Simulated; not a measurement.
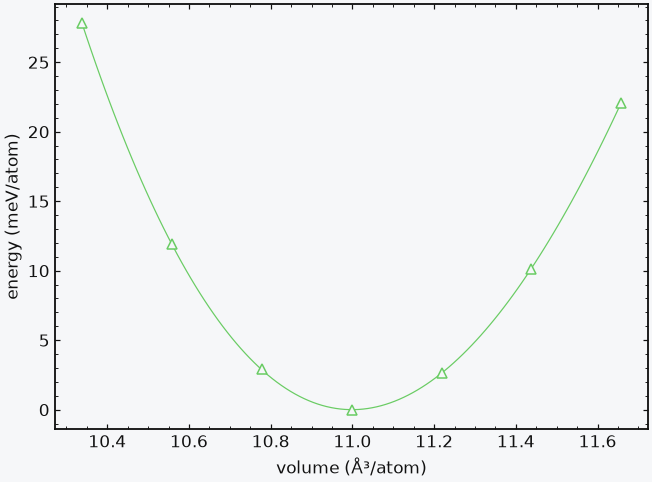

The figure shows the energy against volume for AlNi₃, space group Fm-3m (No. 225).

The given structure:
```xyz
4
Lattice="0.0000 2.8019 2.8019 2.8019 0.0000 2.8019 2.8019 2.8019 0.0000" Properties=species:S:1:pos:R:3 pbc="T T T"
Ni    4.2028    4.2028    4.2028
Ni    0.0000    0.0000    0.0000
Ni    1.4009    1.4009    1.4009
Al    2.8019    2.8019    2.8019
```

Computed with an electronic-structure code: all-electron LAPW DFT, collinear spins; energies at scaled volumes of the given cell, shape and fractions fixed, counted from the fit's minimum, third-order Birch-Murnaghan fit. Level: r2SCAN, collinear spin.

```tsv
setting	value
k mesh	8×8×8
occupations	Fermi–Dirac
smearing width	0.05 eV
potentials	all electron LAPW, scalar relativistic
program settings	basis error eV/atom 0.002
```

From this curve and the settings, what does the calculation give for the pressure and cell moment at the same points?

The pressure falls from 14.28 GPa at volume 10.34 Å³/atom to −10.14 GPa at 11.66 Å³/atom, and changes sign near 11.00 Å³/atom. The cell moment rises from 0.00 μB at volume 10.34 Å³/atom to 0.05 μB at 11.66 Å³/atom.

```csv
volume (Å³/atom),pressure (GPa),cell moment (μB)
10.34,14.28,0.00
10.56,8.99,0.00
10.78,4.26,0.00
11.00,0.03,0.00
11.22,-3.76,0.00
11.44,-7.15,0.00
11.66,-10.14,0.05
```

Caveats: the program warns: seeded moment not kept.

Timing: the r2SCAN equation of state behind this (4 atoms in its input) took 3.9 min (wall time) on 4 threads of Arm Neoverse V2. The host was shared, and the program was a development build.
